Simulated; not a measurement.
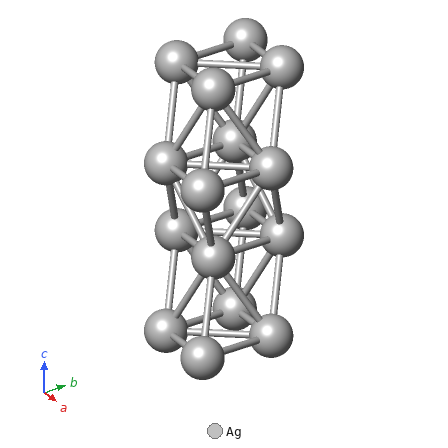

System: O on a slab of content Ag. The picture shows the clean slab (repeated in the plane, vacuum cut away).

Structure:
```yaml
crystal:
  lattice:
    - [5.76110, 0.00000, 0.00000]
    - [-2.88050, 4.98920, 0.00000]
    - [0.00000, 0.00000, 24.07020]
  atoms:
    - { symbol: Ag, position: [0.33333, 0.16667, 0.35313] }
    - { symbol: Ag, position: [0.33333, 0.66667, 0.35313] }
    - { symbol: Ag, position: [0.83333, 0.16667, 0.35313] }
    - { symbol: Ag, position: [0.83333, 0.66667, 0.35313] }
    - { symbol: Ag, position: [0.16667, 0.33333, 0.45104] }
    - { symbol: Ag, position: [0.16667, 0.83333, 0.45104] }
    - { symbol: Ag, position: [0.66667, 0.33333, 0.45104] }
    - { symbol: Ag, position: [0.66667, 0.83333, 0.45104] }
    - { symbol: Ag, position: [0.33333, 0.16667, 0.54824] }
    - { symbol: Ag, position: [0.33333, 0.66667, 0.54824] }
    - { symbol: Ag, position: [0.83333, 0.16667, 0.54824] }
    - { symbol: Ag, position: [0.83333, 0.66667, 0.54824] }
    - { symbol: Ag, position: [0.16667, 0.33333, 0.64674] }
    - { symbol: Ag, position: [0.16667, 0.83333, 0.64674] }
    - { symbol: Ag, position: [0.66667, 0.33333, 0.64674] }
    - { symbol: Ag, position: [0.66667, 0.83333, 0.64674] }
```

One of the inputs:
```
crystal:
  lattice:
    - [5.7610566279, 0.0, 0.0]
    - [-2.8805283139, 4.9892213924, 0.0]
    - [0.0, 0.0, 26.0702087784]
  atoms:
    - { symbol: Ag, position: [0.3333333333, 0.1666666667, 0.3260426517] }
    - { symbol: Ag, position: [0.3333333333, 0.6666666667, 0.3260426517] }
    - { symbol: Ag, position: [0.8333333333, 0.1666666667, 0.3260426517] }
    - { symbol: Ag, position: [0.8333333333, 0.6666666667, 0.3260426517] }
    - { symbol: Ag, position: [0.1666666667, 0.3333333333, 0.4164422446] }
    - { symbol: Ag, position: [0.1666666667, 0.8333333333, 0.4164422446] }
    - { symbol: Ag, position: [0.6666666667, 0.3333333333, 0.4164422446] }
    - { symbol: Ag, position: [0.6666666667, 0.8333333333, 0.4164422446] }
    - { symbol: Ag, position: [0.3333333333, 0.1666666667, 0.5061817407] }
    - { symbol: Ag, position: [0.3333333333, 0.6666666667, 0.5061817407] }
    - { symbol: Ag, position: [0.8333333333, 0.1666666667, 0.5061817407] }
    - { symbol: Ag, position: [0.8333333333, 0.6666666667, 0.5061817407] }
    - { symbol: Ag, position: [0.1666666667, 0.3333333333, 0.5971261541] }
    - { symbol: Ag, position: [0.1666666667, 0.8333333333, 0.5971261541] }
    - { symbol: Ag, position: [0.6666666667, 0.3333333333, 0.5971261541] }
    - { symbol: Ag, position: [0.6666666667, 0.8333333333, 0.5971261541] }
    - { symbol: O, position: [0.1666666667, 0.3333333333, 0.6784450272] }
basis:
  ecutwfc: 420
kpoints:
  mp_grid: { grid: [6, 6, 1] }
hamiltonian:
  xc: pbe
  dispersion: d3bj
scf:
  occupations: { method: gaussian, width: 0.1 }
output:
  forces: true
  eigenvalues: true
relax:
  adjacent_minimum: "off"
  f_tol: 0.03
  max_steps: 70
  constraints: [{ sites: [0, 1, 2, 3, 4, 5, 6, 7] }]
efield:
  axis: 3
  dipole_correction: true
  ramp_width: 0.04
```

Command:
```bash
dft run input.yaml --threads 4 --pin off --max-ram 10240MiB --backend cpu --events-out ev --progress --plain --runs-dir out
```

Calculation: adsorption at several starting sites on a slab cut from the named crystal, one adsorbate a surface cell, the lower planes held, the adsorption energy counts from the clean slab and the free, spin-polarised adsorbate, negative where bound, plane waves with PAW datasets, Γ-centred k mesh. Level: PBE with D3(BJ), no spin polarisation.

- crystal formula: Ag
- crystal space group number: 194
- Miller index h: 0
- Miller index k: 0
- Miller index l: 1
- top plane: Ag
- bottom plane: Ag
- planes: 4
- surface cell: (2, 2)
- slab thickness as cut: 7.07 Å
- vacuum: 17 Å
- surface area: 28.74 Å²
- wave cutoff: 420 eV
- k mesh: 6×6×1
- occupations: Gaussian
- smearing width: 0.1 eV
- boundary: dipole corrected
- adsorbate: O

Sites are named by a rule of distances and placed in fractions of the cell vectors a and b; the slab's top layers relax too; key: 1 = top site at (0.17, 0.33); 2 = hollow site at (0.33, 0.67).

Predict the adsorption energy of each starting site.

Among these starts the lowest is no. 2, at −3.392 eV; no. 1 is 1.377 eV higher. The height over highest slab atom, in Å, is 1.773 for no. 1 and 1.274 for no. 2. The dipole change, in e Å, is −0.356 for no. 1 and −0.204 for no. 2.

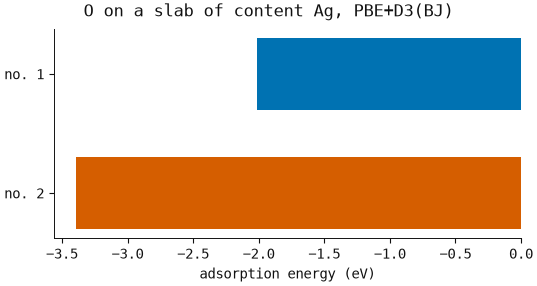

Limits of the calculation: no spin polarisation, a magnetic state may lie lower; xc potential rough in thin density.

Run times: 3 timed runs behind this (PBE+D3(BJ) relaxation; inputs of 16 to 17 atoms) needed 58 to 95 s of wall time each, on 4 threads of Intel Xeon Platinum 8375C (Ice Lake). The hosts were shared with other jobs. The program was a development build.
